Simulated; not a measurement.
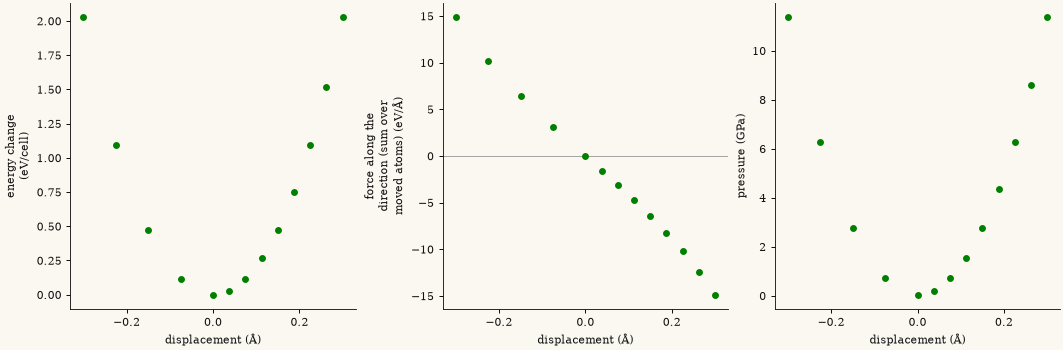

The figure shows the energy change, force along the direction (sum over moved atoms) and pressure against displacement for Ta₄C₃, space group Pm-3m (No. 221).

Structure:
```xyz
7
Lattice="4.4026 0.0000 0.0000 0.0000 4.4026 0.0000 0.0000 0.0000 4.4026" Properties=species:S:1:pos:R:3 pbc="T T T"
Ta    0.0000    2.2013    2.2013
Ta    2.2013    0.0000    2.2013
Ta    2.2013    2.2013    0.0000
Ta    0.0000    0.0000    0.0000
C     2.2013    0.0000    0.0000
C     0.0000    2.2013    0.0000
C     0.0000    0.0000    2.2013
```

Method: all atoms of one element of a crystal moved along a line, all else fixed, by plane-wave density functional theory with PAW datasets, free energies less that of the undisturbed cell, pressure positive in compression; scalar-relativistic. Level: PBEsol, no spin polarisation.

- wave cutoff: 420 eV
- k mesh: 10×10×10
- occupations: Gaussian
- smearing width: 0.15 eV
- k shift: (0, 0, 0) (mesh steps)
- start: relaxed
- moved element: C
- direction: (0, 0, −1) (Cartesian unit vector)

The points at displacement −0.225, −0.075, 0.15 and 0.3 follow from computed ones by symmetry.

Question: Is the given structure stable along this path?

Answer: Yes: the energy rises on both sides of the starting structure, which is therefore a minimum along this path.

Question: Read off the course of the force along the direction (sum over moved atoms).

Answer: It falls from 14.9 eV/Å at displacement −0.3000 Å to −14.9 eV/Å at 0.3000 Å, and changes sign near 0.000 Å.

Question: What does the pressure do across the range?

Answer: It goes from 11.4 GPa at displacement −0.3000 Å to 11.4 GPa at 0.3000 Å, not monotonically, with a low of 0.0 GPa at 0.0000 Å.

Time and hardware: 9 of the runs behind this (PBEsol single point; inputs of 7 atoms) took 7 to 32 s of wall time each (median 22 s), on 2 threads of Intel Xeon Platinum 8259CL (Skylake/Cascade Lake). Launch command: `dft run input.yaml --threads 2 --pin off --max-ram 5120MiB --backend cpu --events-out ev --progress --plain --runs-dir out`. The hosts were shared, so the times are rough. The program was a development build.
